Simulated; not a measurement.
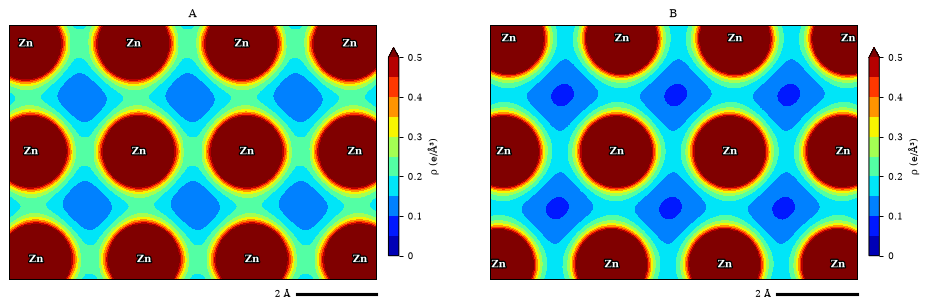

Zn. The valence pseudo-density of two cells that differ in size and shape, on the (011) plane of each (indices in the axes of the calculation cell), at one length scale and on one colour scale; one has 14.5 and the other 15.9 Å³ an atom.

Theory: DFT PBE, scalar-relativistic, plane waves, PAW.

In a PAW calculation such maps are meaningful between the atoms, not at the nuclei.

> Which panel shows the smaller cell, and what does the compression change?

Panel A is the smaller cell, by 9 % in volume. From the larger cell to the smaller, one Zn–Zn contact goes from 2.84 to 2.71 Å, and the density at its midpoint from 0.18 to 0.22 e/Å³; the pressure goes from −2.7 to 3.9 GPa.

Run times: of two timed runs behind this (PBE single point), the shorter took 7.9 s of wall time and the longer 8.1 s, on one thread of Arm Neoverse V2. The hosts were shared, so the times are rough. The program was a development build.
